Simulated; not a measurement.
# Sb2S3 (stibnite): relaxing cell and atoms and phonons

Aim: for Sb2S3 (stibnite), 4 runs in a chain (relaxing cell and atoms and phonons).

Program: an electronic-structure code. Level of theory: DFT LDA, scalar-relativistic, plane waves, PAW. These are calculated values, not measurements.

**1. The starting structure**

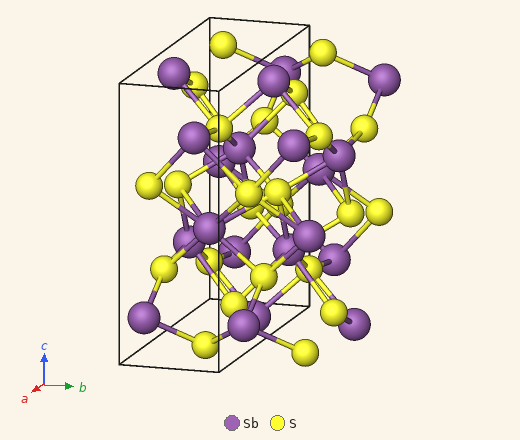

The starting structure, seen slightly off an axis (antimony purple, sulfur yellow). 1×2×1 cells are drawn. Atoms on the faces are drawn again on the opposite ones.

Coordinates:

```
CELL_PARAMETERS angstrom
10.29615 0.00000 0.00000
0.00000 3.70952 0.00000
0.00000 0.00000 10.23340
ATOMIC_POSITIONS crystal
Sb 0.50110 0.25000 0.32645
Sb 0.99890 0.75000 0.82645
Sb 0.00110 0.25000 0.17355
Sb 0.49890 0.75000 0.67355
Sb 0.33040 0.75000 0.03471
Sb 0.16960 0.25000 0.53471
Sb 0.83040 0.75000 0.46529
Sb 0.66960 0.25000 0.96529
S 0.27948 0.25000 0.20533
S 0.22052 0.75000 0.70533
S 0.77948 0.25000 0.29467
S 0.72052 0.75000 0.79467
S 0.55612 0.75000 0.12965
S 0.94388 0.25000 0.62965
S 0.05612 0.75000 0.37035
S 0.44388 0.25000 0.87035
S 0.37290 0.75000 0.43937
S 0.12710 0.25000 0.93937
S 0.87290 0.75000 0.06063
S 0.62710 0.25000 0.56063
```

It is the end of an earlier run, which began from a cell of the Crystallography Open Database.

**2. Cell and atoms relaxed at 12 GPa**

It takes the final geometry of an earlier run.

The input, input.yaml:

```yaml
crystal:
  lattice:
    - [10.2961522233, 0.0, 0.0]
    - [0.0, 3.7095181777, 0.0]
    - [0.0, 0.0, 10.2334008013]
  atoms:
    - { symbol: Sb, position: [0.5010967951, 0.25, 0.3264526604] }
    - { symbol: Sb, position: [-0.0010967951, 0.75, 0.8264526604] }
    - { symbol: Sb, position: [1.0010967951, 0.25, 0.1735473396] }
    - { symbol: Sb, position: [0.4989032049, 0.75, 0.6735473396] }
    - { symbol: Sb, position: [0.3304029131, 0.75, 0.0347145419] }
    - { symbol: Sb, position: [0.1695970869, 0.25, 0.5347145419] }
    - { symbol: Sb, position: [0.8304029131, 0.75, 0.4652854581] }
    - { symbol: Sb, position: [0.6695970869, 0.25, 0.9652854581] }
    - { symbol: S, position: [0.2794837818, 0.25, 0.2053261754] }
    - { symbol: S, position: [0.2205162182, 0.75, 0.7053261754] }
    - { symbol: S, position: [0.7794837818, 0.25, 0.2946738246] }
    - { symbol: S, position: [0.7205162182, 0.75, 0.7946738246] }
    - { symbol: S, position: [0.5561150255, 0.75, 0.129652303] }
    - { symbol: S, position: [0.9438849745, 0.25, 0.629652303] }
    - { symbol: S, position: [0.0561150255, 0.75, 0.370347697] }
    - { symbol: S, position: [0.4438849745, 0.25, 0.870347697] }
    - { symbol: S, position: [0.3729029956, 0.75, 0.4393743981] }
    - { symbol: S, position: [0.1270970044, 0.25, 0.9393743981] }
    - { symbol: S, position: [0.8729029956, 0.75, 0.0606256019] }
    - { symbol: S, position: [0.6270970044, 0.25, 0.5606256019] }
scf:
  occupations: { method: fixed }
output:
  forces: true
  stress: true
  eigenvalues: true
hamiltonian:
  xc: lda
basis:
  ecutwfc: 420
kpoints:
  mp_grid: { grid: [4, 8, 4] }
relax:
  f_tol: 0.003
  max_steps: 60
  cell: { stress_tol: 0.02, p_target: 12 }
```

Command:

```sh
$ dft run input.yaml --threads 8 --pin off --max-ram 24576MiB --backend cpu --events-out ev --progress --plain --runs-dir out
```

Standard output:

```text
Warning: RAYON_NUM_THREADS=8 ignored (pool sized by the plan → 8); use --threads N
Engine: dft, aarch64-unknown-linux-gnu
Pseudopotentials: kind: paw
Pseudopotential: Sb, paw, valence charge 15, recommended cutoff 420 eV (normal), Sb.paw
Pseudopotential: S, paw, valence charge 6, recommended cutoff 420 eV (normal), S.paw
Functional definition: SPW92
  exchange = slater_x
  correlation = pw_c
Crystal: 20 atoms, lattice volume = 390.852 Å³
Basis set: ecut = 420 eV, 7641 PW (Γ)
Bands: 116, of which v1, the nominal top of the filled ones, is band 96 counted from 1 (95 counted from 0)
Symmetry: 8 space group operations
Space group: Pnma (ITA 62), of the structure as read, at distance tolerance 7.3e-5 Å
k-points: 45 of 128
Non-local potential: Sb, projectors of the file, l = 0: 2, l = 1: 2, l = 2: 2, l = 3: 2
Non-local potential: S, projectors of the file, l = 0: 2, l = 1: 2, l = 2: 2
PAW form: soft (Blöchl's): semilocal exchange-correlation on the pseudo side does not see the compensation charge
PAW frozen core: Sb, regenerated for the run's functional, and the local potential with it (the file was generated under x = pbe(κ = 0.804, μ = 0.2195149727645171), c = pbe(β = 0.06672455060314922))
PAW frozen core: S, regenerated for the run's functional, and the local potential with it (the file was generated under x = pbe(κ = 0.804, μ = 0.2195149727645171), c = pbe(β = 0.06672455060314922))
PAW one-centre angular grid: Sb, 590 points (default); XC on 64 Gauss nodes
PAW one-centre angular grid: S, 110 points (default); XC on 64 Gauss nodes
Initial density: superposition of atomic densities (neutral atoms: chi_scale 0, normalization atom), corrected by the library's trained network
Initial wavefunctions: pseudopotential atomic-orbital guess
Functional: x = slater, c = lda
SCF iter   1: F=—  HF=-61125.284732 eV  |F-HF|=—  |Δ(HF+E_count)|=         —  Δρ=7.77e-3  dr2=2.35e-1  ethr=1.77e-3  ⟨swp⟩=4.4  Hψ=17583  notcnv=0  defer=728
preconditioner: auto → Resta (q_TF=auto, 2.423 Å⁻¹)  ε∞=5.8  [insulator: Δε(μ)=0.451 eV  Ē_g=9.074 eV  n_scr=94 (ndim 8)  ℏωp=19.9 eV  f_vac=0.000  ε∞_Penn≈5.8]
SCF iter   2: F=—  HF=-61125.213833 eV  |F-HF|=—  |Δ(HF+E_count)|=   7.09e-2  Δρ=3.90e-3  dr2=4.00e-2  ethr=1.23e-4  ⟨swp⟩=2.0  Hψ=6126  notcnv=0  defer=804
SCF iter   3: F=—  HF=-61125.200299 eV  |F-HF|=—  |Δ(HF+E_count)|=   1.35e-2  Δρ=6.50e-4  dr2=1.88e-3  ethr=2.08e-5  ⟨swp⟩=3.0  Hψ=9029  notcnv=0  defer=804
SCF iter   4: F=—  HF=-61125.199821 eV  |F-HF|=—  |Δ(HF+E_count)|=   4.78e-4  Δρ=2.02e-4  dr2=1.39e-4  ethr=9.82e-7  ⟨swp⟩=2.0  Hψ=6523  notcnv=0  defer=804
SCF iter   5: F=—  HF=-61125.199801 eV  |F-HF|=—  |Δ(HF+E_count)|=   2.03e-5  Δρ=3.88e-5  dr2=1.15e-5  ethr=7.23e-8  ⟨swp⟩=2.1  Hψ=7108  notcnv=0  defer=610
SCF iter   6: F=—  HF=-61125.199762 eV  |F-HF|=—  |Δ(HF+E_count)|=   3.85e-5  Δρ=1.62e-5  dr2=1.36e-6  ethr=5.99e-9  ⟨swp⟩=3.0  Hψ=8933  notcnv=0  defer=607
SCF iter   7: F=—  HF=-61125.199762 eV  |F-HF|=—  |Δ(HF+E_count)|=   1.33e-7  Δρ=4.22e-6  dr2=1.28e-7  ethr=7.10e-10  ⟨swp⟩=2.2  Hψ=6026  notcnv=0  defer=607
SCF iter   8: F=-61125.199762 eV  HF=-61125.199762 eV  |F-HF|=6.53e-9  |Δ(HF+E_count)|=   1.14e-8  Δρ=1.26e-6  dr2=9.81e-9  ethr=5.21e-11  ⟨swp⟩=12.0  Hψ=27362  notcnv=0
SCF 1 converged in 8 iterations: F = -61125.199762 eV  dr2 = 9.81e-9
relax step   1: F+E_penalty+E_count = -61125.19976222 eV  Δ(F+E_penalty+E_count) = +0.000e0 eV  max|allowed force component| = 2.281e-3 eV/Å  Δτ_max = 0.0000 Å  P = +9.003 GPa  Ω = 390.852 Å³  (8 SCF iters, dr2 threshold 1.00e-7 eV, accepted)
[... from here on, the SCF cycles and remarks between the steps are left out ...]
relax step   2: F+E_penalty+E_count = -61122.25155386 eV  Δ(F+E_penalty+E_count) = +2.948e0 eV  max|allowed force component| = 3.038e-1 eV/Å  Δτ_max = 0.1049 Å  P = +19.348 GPa  Ω = 357.072 Å³  energy of the carried Pulay correction = +8.663e-3 eV  (6 SCF iters, dr2 threshold 2.00e-6 eV, rejected (line search))
relax step   3: F+E_penalty+E_count = -61124.53851474 eV  Δ(F+E_penalty+E_count) = +6.612e-1 eV  max|allowed force component| = 6.297e-2 eV/Å  Δτ_max = 0.0270 Å  P = +11.750 GPa  Ω = 380.522 Å³  energy of the carried Pulay correction = +2.568e-3 eV  (10 SCF iters, accepted)
relax step   4: F+E_penalty+E_count = -61124.41606766 eV  Δ(F+E_penalty+E_count) = +1.224e-1 eV  max|allowed force component| = 6.833e-2 eV/Å  Δτ_max = 0.0385 Å  P = +11.910 GPa  Ω = 378.831 Å³  energy of the carried Pulay correction = +2.992e-3 eV  (6 SCF iters, dr2 threshold 3.19e-7 eV, accepted)
relax step   5: F+E_penalty+E_count = -61124.40688056 eV  Δ(F+E_penalty+E_count) = +9.187e-3 eV  max|allowed force component| = 2.153e-2 eV/Å  Δτ_max = 0.0117 Å  P = +12.012 GPa  Ω = 378.673 Å³  energy of the carried Pulay correction = +3.034e-3 eV  (5 SCF iters, dr2 threshold 2.92e-7 eV, accepted)
relax step   6: F+E_penalty+E_count = -61124.41205416 eV  Δ(F+E_penalty+E_count) = -5.174e-3 eV  max|allowed force component| = 8.774e-3 eV/Å  Δτ_max = 0.0067 Å  P = +11.985 GPa  Ω = 378.736 Å³  energy of the carried Pulay correction = +3.017e-3 eV  (5 SCF iters, dr2 threshold 2.90e-8 eV, accepted)
relax step   7: F+E_penalty+E_count = -61124.41250652 eV  Δ(F+E_penalty+E_count) = -4.524e-4 eV  max|allowed force component| = 1.998e-3 eV/Å  Δτ_max = 0.0016 Å  P = +12.004 GPa  Ω = 378.741 Å³  energy of the carried Pulay correction = +3.016e-3 eV  (5 SCF iters, dr2 threshold 4.81e-9 eV, accepted)
relax step   8: F+E_penalty+E_count = -61124.40946159 eV  Δ(F+E_penalty+E_count) = +3.045e-3 eV  max|allowed force component| = 2.092e-3 eV/Å  Δτ_max = 0.0000 Å  P = +12.005 GPa  Ω = 378.741 Å³  stress off target by 1.95e-2 GPa  SCF on the basis re-selected at this cell (its energy is not comparable with the rows above)  (5 SCF iters)
basis re-selected at this cell: Δ(F+E_penalty+E_count) = +3.045e-3 eV, ΔP = +0.001 GPa vs the last step (what re-selecting the basis moved, of the pressure what is left beyond the Pulay correction that the steps carried, after the strain that the cell walked since its last selection, with what the two solves' SCF thresholds leave and, on support functions, any second-order correction that the steps lacked; it is no measure of the basis error at this ecutwfc). This SCF's stress stands 1.95e-2 GPa from its target on what of the cell is left free (relax.cell.stress_tol is 2.00e-2 GPa) and its largest allowed force component is 2.09e-3 eV/Å (relax.f_tol is 3.00e-3 eV/Å): within both
SCF converged after 5 iterations
Free energy (F): -61124.409462 eV
Harris-Foulkes:  -61124.409462 eV  (|F-HF|=1.46e-11)
Internal energy: -61124.409462 eV  (E = F + TS)
E sigma→0 (E₀):  -61124.409462 eV
Fermi energy:    11.286643 eV
--- Per-component energies (eV) ---
  E_band       = -920.552848
  E_kinetic    = 2998.185072
  E_local      = -13075.949796  (includes V_loc(G=0)·N_el)
  E_nonlocal   = 3287.470924
  E_hartree    = 5872.228146
  E_xc         = -2284.985619
  E_vxc        = -1865.587962  (∫ρ·V_xc dr)
  E_paw        = -42228.984614  (= ΣΔE_a)
  E_vpaw       = -4009.127631  (= ΣTr[D̂ρ^β])
  E_aug_tail   = 0.000003  (compensation charges beyond the density's cutoff)
  E_ewald      = -15698.682535
  E_core_change = 6.308958  (= ΣΔE_core)
  E_smearing   = -0.000000  (= −TS)
  E_closure    = -0.000000  (closes the sum)
  Σ components = -61124.409462   (vs F -61124.409462, Δ=0.00e0)
--- Forces (eV/Å), atoms counted from 1 ---
  atom   1  Sb    -0.00012771     0.00000000    -0.00151400
  atom   2  Sb     0.00012771    -0.00000000    -0.00151400
  atom   3  Sb    -0.00012771    -0.00000000     0.00151400
  atom   4  Sb     0.00012771    -0.00000000     0.00151400
  atom   5  Sb    -0.00036998    -0.00000000    -0.00038196
  atom   6  Sb     0.00036998    -0.00000000    -0.00038196
  atom   7  Sb    -0.00036998     0.00000000     0.00038196
  atom   8  Sb     0.00036998     0.00000000     0.00038196
  atom   9  S      0.00069725    -0.00000000     0.00209191
  atom  10  S     -0.00069725    -0.00000000     0.00209191
  atom  11  S      0.00069725     0.00000000    -0.00209191
  atom  12  S     -0.00069725     0.00000000    -0.00209191
  atom  13  S     -0.00024747    -0.00000000     0.00125918
  atom  14  S      0.00024747    -0.00000000     0.00125918
  atom  15  S     -0.00024747     0.00000000    -0.00125918
  atom  16  S      0.00024747     0.00000000    -0.00125918
  atom  17  S     -0.00153743    -0.00000000     0.00159155
  atom  18  S      0.00153743     0.00000000     0.00159155
  atom  19  S     -0.00153743    -0.00000000    -0.00159155
  atom  20  S      0.00153743     0.00000000    -0.00159155
  max |Σ_I F_I| component: 8.67e-18 eV/Å
--- Stress (GPa, compression-positive) ---
       11.992072       0.000000       0.000000
        0.000000      12.019521       0.000000
        0.000000       0.000000      12.003725
  P = ⅓ Tr σ = 12.0051 GPa (120.051 kbar)
--- Band table (eV; the first three rows and the last of 45) ---
  k-point 0: bands = ["-18.2184", "-18.2181", "-18.2177", "-18.2177", "-18.2065", "-18.2062", "-18.2028", "-18.2026", "-18.1912", "-18.1909", "-18.1886", "-18.1885", "-18.1838", "-18.1836", "-18.1786", "-18.1781", "-18.1781", "-18.1778", "-18.1759", "-18.1754", "-18.1706", "-18.1703", "-18.1696", "-18.1685", "-18.1674", "-18.1659", "-18.1649", "-18.1645", "-18.1600", "-18.1595", "-18.1582", "-18.1575", "-18.1569", "-18.1564", "-18.1556", "-18.1540", "-18.1539", "-18.1532", "-18.1509", "-18.1490", "-4.8914", "-3.9778", "-3.7464", "-3.6270", "-3.6178", "-2.9556", "-2.4774", "-2.4472", "-2.4086", "-1.4123", "-1.4084", "-1.3200", "1.1533", "1.2892", "1.6676", "1.9913", "2.0680", "2.3691", "2.9049", "4.2301", "4.3051", "5.6801", "5.9146", "6.2860", "6.3962", "6.5137", "6.8025", "6.9112", "7.1501", "7.1794", "7.4117", "7.4463", "7.4857", "7.6075", "7.7179", "7.9352", "7.9933", "8.3033", "8.3942", "8.4541", "8.5232", "8.7995", "9.0257", "9.1440", "9.2413", "9.4003", "9.5565", "9.5936", "9.6097", "9.6172", "10.3495", "10.4753", "10.5110", "10.6459", "11.2680", "11.2866", "11.6586", "12.4010", "12.6059", "12.7828", "12.8301", "12.9661", "12.9881", "13.1630", "13.3040", "13.5120", "13.7328", "13.7927", "13.8431", "14.1850", "14.3017", "14.4146", "14.4334", "14.5300", "14.5868", "15.0953"]
[... 3 lines left out ...]
--- Relaxed structure (7 steps of the walk, 6 accepted, 1 SCFs on fresh bases) ---
  F+E_penalty+E_count = -61124.40946159 eV   max|allowed force component| = 2.092e-3 eV/Å   (the final SCF, on the basis selected at the relaxed cell)
  cell:  # Å, volume = 378.7412 Å³
    - [10.187854710073669, 0.0, 0.0]
    - [0.0, 3.6819698908007696, 0.0]
    - [0.0, 0.0, 10.096701534557262]
  atoms:
    - { symbol: Sb, position: [0.5056250290410315, 0.25, 0.3266427950949135] }
    - { symbol: Sb, position: [-0.0056250290410314666, 0.7500000000000001, 0.8266427950949133] }
    - { symbol: Sb, position: [1.0056250290410311, 0.25, 0.17335720490508644] }
    - { symbol: Sb, position: [0.49437497095896843, 0.7500000000000001, 0.6733572049050863] }
    - { symbol: Sb, position: [0.32783298376233094, 0.7500000000000001, 0.03465865265638463] }
    - { symbol: Sb, position: [0.17216701623766892, 0.25, 0.5346586526563846] }
    - { symbol: Sb, position: [0.8278329837623307, 0.7500000000000001, 0.4653413473436153] }
    - { symbol: Sb, position: [0.6721670162376687, 0.25, 0.9653413473436152] }
    - { symbol: S, position: [0.27857651197900757, 0.25, 0.20811885803292204] }
    - { symbol: S, position: [0.2214234880209924, 0.7500000000000001, 0.7081188580329221] }
    - { symbol: S, position: [0.7785765119790075, 0.25, 0.29188114196707793] }
    - { symbol: S, position: [0.7214234880209924, 0.7500000000000001, 0.7918811419670777] }
    - { symbol: S, position: [0.5569197848796185, 0.7500000000000001, 0.12984294200585522] }
    - { symbol: S, position: [0.9430802151203813, 0.25, 0.629842942005855] }
    - { symbol: S, position: [0.0569197848796186, 0.7500000000000001, 0.3701570579941447] }
    - { symbol: S, position: [0.4430802151203813, 0.25, 0.8701570579941447] }
    - { symbol: S, position: [0.3723054758278131, 0.7500000000000001, 0.4384556409326792] }
    - { symbol: S, position: [0.12769452417218688, 0.25, 0.9384556409326793] }
    - { symbol: S, position: [0.8723054758278127, 0.7500000000000001, 0.061544359067320614] }
    - { symbol: S, position: [0.6276945241721869, 0.25, 0.5615443590673206] }
```

Run time: 2.7 min. Hardware: 8 threads of Arm Neoverse V2, shared host; peak memory 2.9 GiB.

Step by step:

```csv
step,E - E(step 1) (eV/cell),largest force component (eV/Å),pressure (GPa),volume (Å³)
1,0.0000,0.0023,9.00,390.85
2,2.9482,0.3038,19.35,357.07
3,0.6612,0.0630,11.75,380.52
4,0.7837,0.0683,11.91,378.83
5,0.7929,0.0215,12.01,378.67
6,0.7877,0.0088,11.98,378.74
7,0.7873,0.0020,12.00,378.74
8,0.7903,0.0021,12.01,378.74
```

Step 1 is the start. Step 8 repeats the geometry before it on a plane-wave basis chosen anew for that cell, so its energy need not be comparable with the rows above. Step 2 was tried and not accepted.

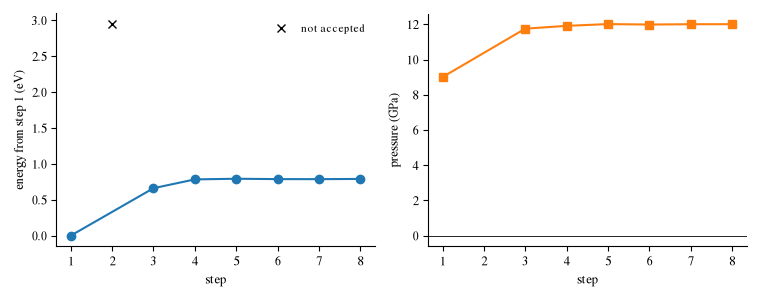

Energy and pressure along the relaxation.

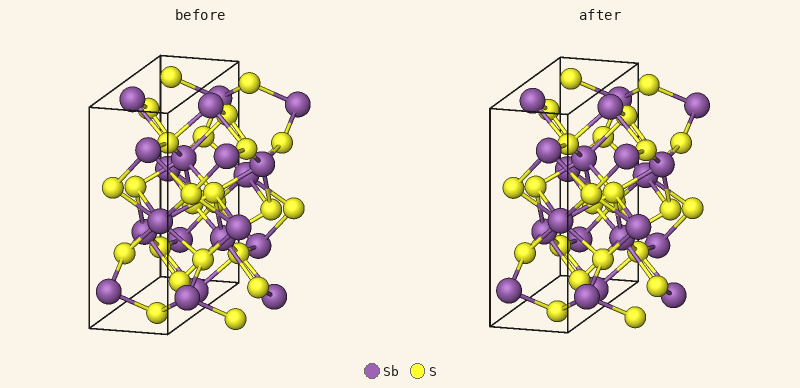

Before and after, at one scale.

«Before» is this run's own start.

|  | before | after | change |
| --- | --- | --- | --- |
| a (Å) | 10.296 | 10.188 | -1.1 % |
| b (Å) | 3.710 | 3.682 | -0.7 % |
| c (Å) | 10.233 | 10.097 | -1.3 % |
| volume (Å³/atom) | 19.54 | 18.94 | -3.1 % |
| shortest distance (Å) | 2.519 | 2.524 | +0.2 % |
| space group (0.01 Å) | Pnma | Pnma | same |

Forces and stress were held to the start's 8 operations: a distortion of lower symmetry was not tested.

[end of part 1 of 3]
